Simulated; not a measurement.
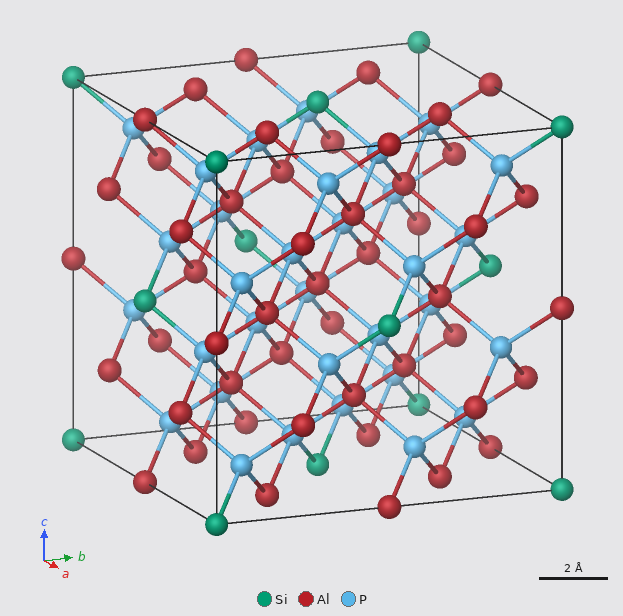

We look at a ball-and-stick model of the crystal slightly off an axis. The frame is the conventional unit cell; atoms at its boundary are shown with their periodic copies.

Cell parameters: a = 11.01 Å, b = 11.01 Å, c = 11.01 Å, α = 90.00°, β = 90.00°, γ = 90.00°.

The composition is Al₇SiP₈.

What are the crystal system and the lattice centring?

Face-centred cubic.

What is the coordination of Al?

Each Al has four P in a tetrahedral arrangement at about 2.4 Å.

What kind of network do the bonds form?

The bonds build a three-dimensional framework.

The cell started as a structure listed in the Materials Project, repeated into a supercell with a point defect put in. The atoms were relaxed in a fixed cell with DFT PBE, scalar-relativistic, plane waves, PAW.

Cost: the PBE relaxation behind this (16 atoms in its input) took 16 s of wall time on 4 threads of Arm Neoverse V1, with a peak memory of 0.75 GiB. The host was shared, so the time is rough. The program was a development build.
